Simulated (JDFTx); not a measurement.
# Electronic-structure run of BeS

BeS (2 atoms in the cell), computed with Kohn-Sham DFT of a periodic cell, PBEsol, SG15-PBE-1.2, no spin polarisation (JDFTx 1.7.0 (patched build)).

The structure derives from an entry of the Crystallography Open Database.

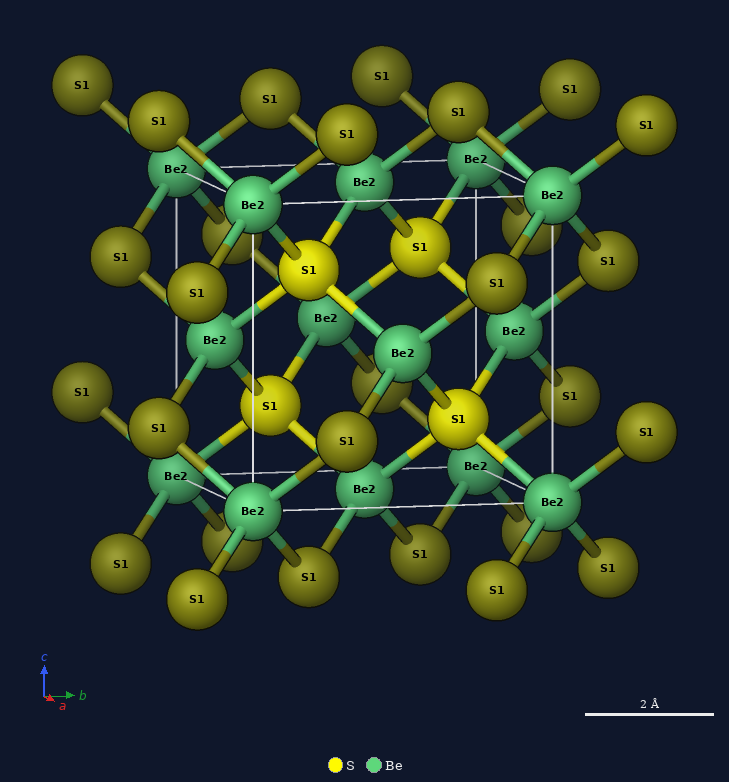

**Figure 1.** The structure (ball-and-stick view of the cell 4 times as large as that of the calculation, set on its symmetry axes, seen slightly off an axis; neighbours outside the cell are drawn fainter; atoms are numbered from 1 in the order of the input). An atom can appear more than once, as a periodic image. Near neighbours in the periodic cell (some may lie outside the picture): S has 4 Be at 2.10 Å; Be has 4 S at 2.10 Å.

**Key numbers**

```json
{"quantity": "outcome", "value": "converged"}
{"quantity": "space group (tolerance 0.01 Å)", "value": "F-43m (216)"}
{"quantity": "electrons treated", "value": "10"}
{"quantity": "gap on the band path", "value": "2.93 eV"}
{"quantity": "hardware", "value": "1 thread of Arm Neoverse V1, 24 GiB of memory available, shared host"}
{"quantity": "wall time", "value": "19 s"}
{"quantity": "peak memory", "value": "0.11 GiB"}
```

**Input file**
```
lattice \
    0.0000000000     4.5825858522     4.5825858522 \
    4.5825858522     0.0000000000     4.5825858522 \
    4.5825858522     4.5825858522     0.0000000000
coords-type Lattice
ion S      0.7500000000     0.7500000000     0.7500000000 1
ion Be     0.0000000000     0.0000000000     0.0000000000 1

ion-species pseudo/S.upf
ion-species pseudo/Be.upf
elec-cutoff 40 320
elec-ex-corr gga-PBEsol
elec-smearing Fermi 0.0018374661
elec-n-bands 10
electronic-minimize nIterations 30 energyDiffThreshold 1e-06
davidson-band-ratio 1.3
forces-output-coords Cartesian
include path.kpoints
symmetries none
fix-electron-density run.$VAR

dump-name bands.$VAR
dump End Ecomponents EigStats BandEigs Kpoints Forces
```

**File path.kpoints**
```
kpoint +0.0000000000 +0.0000000000 +0.0000000000 0.020000000000
kpoint +0.0714285714 +0.0000000000 +0.0714285714 0.020000000000
kpoint +0.1428571429 +0.0000000000 +0.1428571429 0.020000000000
kpoint +0.2142857143 +0.0000000000 +0.2142857143 0.020000000000
kpoint +0.2857142857 +0.0000000000 +0.2857142857 0.020000000000
kpoint +0.3571428571 +0.0000000000 +0.3571428571 0.020000000000
kpoint +0.4285714286 +0.0000000000 +0.4285714286 0.020000000000
kpoint +0.5000000000 +0.0000000000 +0.5000000000 0.020000000000
kpoint +0.5000000000 +0.0833333333 +0.5833333333 0.020000000000
kpoint +0.5000000000 +0.1666666667 +0.6666666667 0.020000000000
kpoint +0.5000000000 +0.2500000000 +0.7500000000 0.020000000000
kpoint +0.4375000000 +0.3125000000 +0.7500000000 0.020000000000
kpoint +0.3750000000 +0.3750000000 +0.7500000000 0.020000000000
kpoint +0.3281250000 +0.3281250000 +0.6562500000 0.020000000000
kpoint +0.2812500000 +0.2812500000 +0.5625000000 0.020000000000
kpoint +0.2343750000 +0.2343750000 +0.4687500000 0.020000000000
kpoint +0.1875000000 +0.1875000000 +0.3750000000 0.020000000000
kpoint +0.1406250000 +0.1406250000 +0.2812500000 0.020000000000
kpoint +0.0937500000 +0.0937500000 +0.1875000000 0.020000000000
kpoint +0.0468750000 +0.0468750000 +0.0937500000 0.020000000000
kpoint +0.0000000000 +0.0000000000 +0.0000000000 0.020000000000
kpoint +0.0833333333 +0.0833333333 +0.0833333333 0.020000000000
kpoint +0.1666666667 +0.1666666667 +0.1666666667 0.020000000000
kpoint +0.2500000000 +0.2500000000 +0.2500000000 0.020000000000
kpoint +0.3333333333 +0.3333333333 +0.3333333333 0.020000000000
kpoint +0.4166666667 +0.4166666667 +0.4166666667 0.020000000000
kpoint +0.5000000000 +0.5000000000 +0.5000000000 0.020000000000
kpoint +0.5250000000 +0.4500000000 +0.5250000000 0.020000000000
kpoint +0.5500000000 +0.4000000000 +0.5500000000 0.020000000000
kpoint +0.5750000000 +0.3500000000 +0.5750000000 0.020000000000
kpoint +0.6000000000 +0.3000000000 +0.6000000000 0.020000000000
kpoint +0.6250000000 +0.2500000000 +0.6250000000 0.020000000000
kpoint +0.5625000000 +0.2500000000 +0.6875000000 0.020000000000
kpoint +0.5000000000 +0.2500000000 +0.7500000000 0.020000000000
kpoint +0.5000000000 +0.2916666667 +0.7083333333 0.020000000000
kpoint +0.5000000000 +0.3333333333 +0.6666666667 0.020000000000
kpoint +0.5000000000 +0.3750000000 +0.6250000000 0.020000000000
kpoint +0.5000000000 +0.4166666667 +0.5833333333 0.020000000000
kpoint +0.5000000000 +0.4583333333 +0.5416666667 0.020000000000
kpoint +0.5000000000 +0.5000000000 +0.5000000000 0.020000000000
kpoint +0.4791666667 +0.4791666667 +0.5416666667 0.020000000000
kpoint +0.4583333333 +0.4583333333 +0.5833333333 0.020000000000
kpoint +0.4375000000 +0.4375000000 +0.6250000000 0.020000000000
kpoint +0.4166666667 +0.4166666667 +0.6666666667 0.020000000000
kpoint +0.3958333333 +0.3958333333 +0.7083333333 0.020000000000
kpoint +0.3750000000 +0.3750000000 +0.7500000000 0.020000000000
kpoint +0.6250000000 +0.2500000000 +0.6250000000 0.020000000000
kpoint +0.5833333333 +0.1666666667 +0.5833333333 0.020000000000
kpoint +0.5416666667 +0.0833333333 +0.5416666667 0.020000000000
kpoint +0.5000000000 +0.0000000000 +0.5000000000 0.020000000000
```

Launch command:
```bash
jdftx -c 1 -i bands.in -o bands.out
```

**Log**
```
*************** JDFTx 1.7.0 (patched build) ***************

Input parsed successfully to the following command list (including defaults):
[... the input with its defaults ...]

---------- Initializing the Grid ----------
R =
[            0      4.58259      4.58259  ]
[      4.58259            0      4.58259  ]
[      4.58259      4.58259            0  ]
unit cell volume = 192.469
G =
[   -0.68555    0.68555    0.68555  ]
[    0.68555   -0.68555    0.68555  ]
[    0.68555    0.68555   -0.68555  ]
Minimum fftbox size, Smin = [  56  56  56  ]
Chosen fftbox size, S = [  56  56  56  ]

---------- Initializing tighter grid for wavefunction operations ----------
R =
[            0      4.58259      4.58259  ]
[      4.58259            0      4.58259  ]
[      4.58259      4.58259            0  ]
unit cell volume = 192.469
G =
[   -0.68555    0.68555    0.68555  ]
[    0.68555   -0.68555    0.68555  ]
[    0.68555    0.68555   -0.68555  ]
Minimum fftbox size, Smin = [  40  40  40  ]
Chosen fftbox size, S = [  40  40  40  ]

---------- Exchange Correlation functional ----------
Initalized PBEsol GGA exchange.
Initalized PBEsol GGA correlation.

---------- Setting up pseudopotentials ----------
Width of ionic core gaussian charges (only for fluid interactions / plotting) set to 0

Reading pseudopotential file 'pseudo/S.upf':
  'S' pseudopotential, 'PBE' functional
  Generated using ONCVPSP code by D. R. Hamann
  6 valence electrons, 0 orbitals, 4 projectors, 602 radial grid points, with lMax = 1
  Core radius for overlap checks: 1.63 bohrs.

Reading pseudopotential file 'pseudo/Be.upf':
  'Be' pseudopotential, 'PBE' functional
  Generated using ONCVPSP code by D. R. Hamann
  4 valence electrons, 0 orbitals, 4 projectors, 602 radial grid points, with lMax = 1
  Core radius for overlap checks: 1.95 bohrs.

Initialized 2 species with 2 total atoms.

Folded 50 k-points by 1x1x1 to 50 k-points.

---------- Setting up k-points, bands, fillings ----------
No reducable k-points.
Computing the number of bands and number of electrons
Calculating initial fillings.
nElectrons:  10.000000   nBands: 10   nStates: 50

----- Setting up reduced wavefunction bases (one per k-point) -----
average nbasis = 2323.800 , ideal nbasis = 2325.658

---------- Setting up ewald sum ----------
Optimum gaussian width for ewald sums = 2.081331 bohr.
Real space sum over 1331 unit cells with max indices [  5  5  5  ]
Reciprocal space sum over 2197 terms with max indices [  6  6  6  ]

---------- Allocating electronic variables ----------
Reading n from file 'run.n' ... done
Initializing wave functions:  (No orbitals for LCAO)  bandwidth-limited random numbers

----------- Band structure minimization -------------
Minimization will be done independently for each quantum number.

---- Minimization of quantum number:     0  [ +0.0000000 +0.0000000 +0.0000000 ]  0.040000000 ----
BandDavidson: Iter:   0  Eband: +0.169957854270978
BandDavidson: Iter:   1  Eband: +0.022546361624751  dEband: -1.474115e-01
BandDavidson: Iter:   2  Eband: -0.021573521964256  dEband: -4.411988e-02
BandDavidson: Iter:   3  Eband: -0.028504441635217  dEband: -6.930920e-03
[... 803 lines of inner loops ...]
BandDavidson: Iter:  18  Eband: -0.023135756302228  dEband: -1.383345e-06
BandDavidson: Iter:  19  Eband: -0.023136748004279  dEband: -9.917021e-07
BandDavidson: Converged (dEband<1.000000e-06)
	FillingsUpdate:  mu: +0.262793524  nElectrons: 10.000000

Dumping 'bands.eigStats' ...
	eMin: -3.417419 at state 0 ( [ +0.000000 +0.000000 +0.000000 ] spin 0 )
	HOMO: +0.206786 at state 20 ( [ +0.000000 +0.000000 +0.000000 ] spin 0 )
	mu  : +0.262794
	LUMO: +0.314304 at state 49 ( [ +0.500000 +0.000000 +0.500000 ] spin 0 )
	eMax: +0.773625 at state 49 ( [ +0.500000 +0.000000 +0.500000 ] spin 0 )
	HOMO-LUMO gap: +0.107518
	Optical gap  : +0.203685 at state 19 ( [ +0.046875 +0.046875 +0.093750 ] spin 0 )
Done!
```
